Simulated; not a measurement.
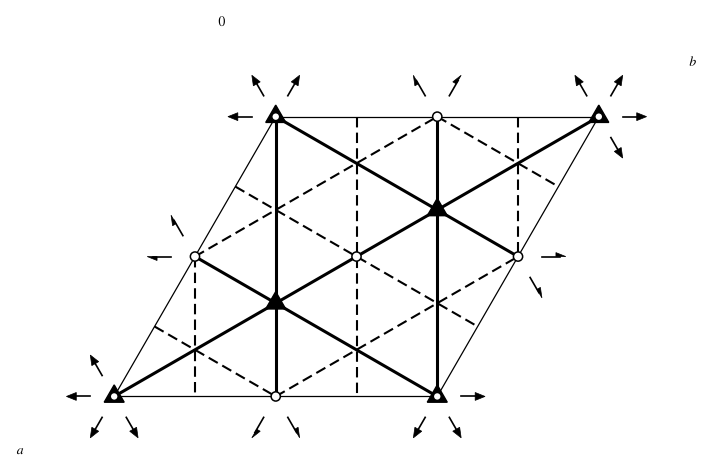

Symmetry elements of a space group, projected down c, computed from the operations of a computed or model structure of composition MgH2O2.

Symbols follow the International Tables: origin at the upper left, the third axis towards the viewer; heavy, dashed, dotted, dash-dotted and dash-dot-dot lines are mirror, in-plane glide, out-of-plane glide, diagonal (n; with arrows d) and double (e) glide planes seen edge on; arrows at the rim are 2 (full head) and 2₁ (half head) axes in the plane; the corner sign is a plane parallel to the page; fractions are heights. Handed screw axes carry their printed symbol instead of tails.

Give the Hermann–Mauguin symbol and number.

P-3m1 (No. 164); primitive trigonal (hexagonal lattice), point group -3m, 12 general positions a cell.

List the elements shown.

−3 axes along c at (0, 0); 3 axes along c at (1/3, 2/3), (2/3, 1/3); inversion centres at (0, 0), (0, 1/2), (1/2, 0), (1/2, 1/2); mirror planes holding c and [1 2 0] or [2 1 0] or [−1 1 0]; in-plane glide planes holding c and [1 2 0] or [2 1 0] or [−1 1 0]; 2 axes along [1 1 0] at height 0; 2 axes along a at height 0; 2 axes along b at height 0; 2₁ axes along [1 1 0] at height 0; 2₁ axes along a at height 0; 2₁ axes along b at height 0. Heights repeat every half period; positions are (a, b) fractions, modulo 1.

Run time: the LDA elastic-constant run behind this (5 atoms in its input) needed 2.8 min of wall time on one thread of Arm Neoverse N1. Command: `dft run input.yaml --threads 1 --pin off --max-ram 1228MiB --backend cpu --events-out ev --progress --plain --runs-dir out`. The host was shared, so the time is rough. The program was a development build.
